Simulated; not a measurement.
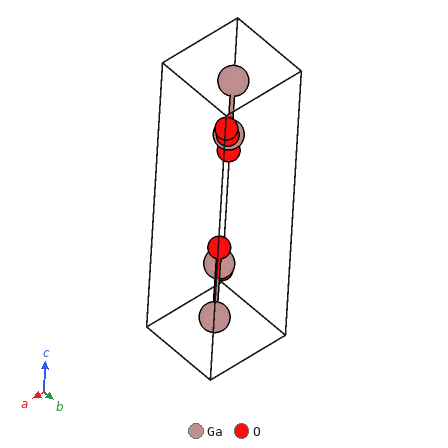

System: a slab cut from Ga₂O₃ (slab content Ga₈O₁₂), space group C2/m (No. 12). The picture shows the bulk cell.

Starting cell:
```yaml
crystal:
  lattice:
    - [6.13874, -1.52368, 0.00810]
    - [6.13874, 1.52368, 0.00810]
    - [-1.38573, 0.00000, 5.64286]
  atoms:
    - { symbol: Ga, position: [0.09049, 0.09049, 0.79528] }
    - { symbol: Ga, position: [0.90951, 0.90951, 0.20472] }
    - { symbol: Ga, position: [0.65876, 0.65876, 0.31446] }
    - { symbol: Ga, position: [0.34124, 0.34124, 0.68554] }
    - { symbol: O, position: [0.16524, 0.16524, 0.10954] }
    - { symbol: O, position: [0.83476, 0.83476, 0.89046] }
    - { symbol: O, position: [0.17323, 0.17323, 0.56277] }
    - { symbol: O, position: [0.82677, 0.82677, 0.43723] }
    - { symbol: O, position: [0.49627, 0.49627, 0.25597] }
    - { symbol: O, position: [0.50373, 0.50373, 0.74403] }
```

Calculation: spacing and rumpling of the atomic planes of a slab cut from the relaxed bulk cell along the Miller plane (conventional indices), bottom to top, after all atoms relax, plane waves with PAW datasets, Γ-centred k mesh. Level: PBEsol, no spin polarisation.

space group in which the indices count 12; Miller index h 0; Miller index k 0; Miller index l 1; top plane O; bottom plane O; planes 20; surface cell (1, 1); slab thickness as cut 10.05 Å; vacuum 15 Å; surface area 18.71 Å²; surface a 3.047 Å; surface b 6.325 Å; surface angle 103.9 °; slab atoms 20; wave cutoff 420 eV; k mesh 9×5×1; occupations Gaussian; smearing width 0.05 eV; boundary dipole corrected.

What does the calculation give for the spacing change of each pair of planes? The cases: 1–2; 2–3; 3–4; 4–5; 5–6; 6–7; 7–8; 8–9; 9–10; 10–11; 11–12; 12–13; 13–14; 14–15; 15–16; 16–17; 17–18; 18–19; 19–20.

The least value, −0.752 Å, is that of 2–3 and 18–19, and the largest, 0.418 Å, that of 1–2 and 19–20. In rising order: 2–3 (−0.752), 18–19 (−0.752), 5–6 (−0.139), 15–16 (−0.139), 7–8 (−0.138), 13–14 (−0.138), 10–11 (−0.066), 8–9 (0.064), 12–13 (0.064), 3–4 (0.065), 17–18 (0.065), 6–7 (0.081), 14–15 (0.081), 9–10 (0.082), 11–12 (0.082), 4–5 (0.416), 16–17 (0.416), 1–2 (0.418), 19–20 (0.418), in Å. The spacing to next, in Å, is 0.956 for 1–2, −0.463 for 2–3, 0.396 for 3–4, 1.109 for 4–5, 0.570 for 5–6, 0.774 for 6–7, 0.192 for 7–8, 0.354 for 8–9, 0.619 for 9–10, 1.171 for 10–11, 0.619 for 11–12, 0.354 for 12–13, 0.192 for 13–14, 0.774 for 14–15, 0.570 for 15–16, 1.109 for 16–17, 0.396 for 17–18, −0.463 for 18–19 and 0.956 for 19–20. The content of the two planes is O and Ga for 1–2, Ga and O for 2–3, O and Ga for 3–4, Ga and O for 4–5, O and O for 5–6, O and Ga for 6–7, Ga and O for 7–8, O and Ga for 8–9, Ga and O for 9–10, O and O for 10–11, O and Ga for 11–12, Ga and O for 12–13, O and Ga for 13–14, Ga and O for 14–15, O and O for 15–16, O and Ga for 16–17, Ga and O for 17–18, O and Ga for 18–19 and Ga and O for 19–20.

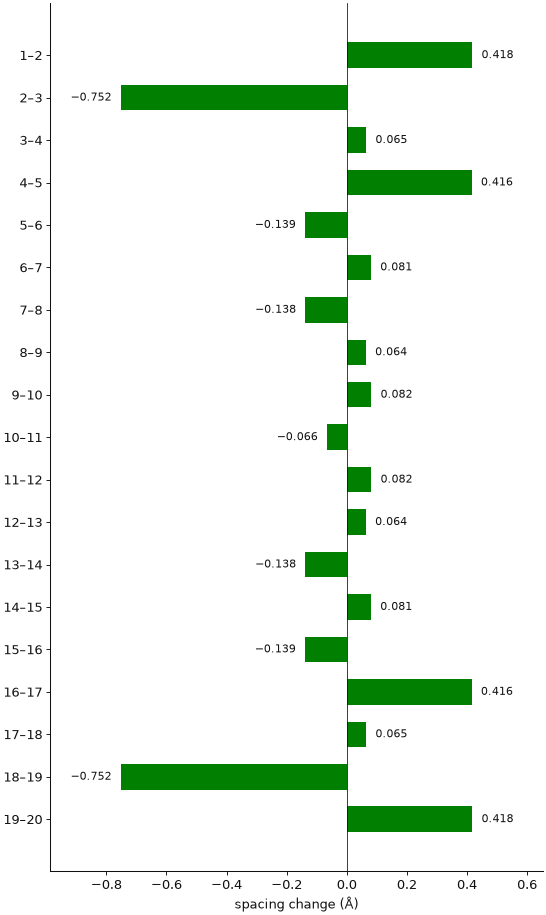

Note: a crossing between the sampled k points may be missed; k mesh lowers the symmetry; odd k mesh can miss points on the zone edge; xc potential rough in thin density.

Wall-clock times: PBEsol single point (2 runs, 10 to 20 atoms), 49 s to 3.8 min each on 1 to 2 threads; PBEsol relaxation (20 atoms), 7.7 min on 2 threads; PBEsol cell relaxation (10 atoms), 16 min on one thread. They ran on Intel Xeon 6975P-C (Granite Rapids) or Intel Xeon at 2.5 GHz (Skylake/Cascade Lake). Launch command of the longest: `dft run input.yaml --threads 1 --pin off --max-ram 2560MiB --backend cpu --events-out ev --progress --plain --runs-dir out`. This isn't a like-for-like benchmark. The hosts were shared, so the times are rough. The program was a development build.
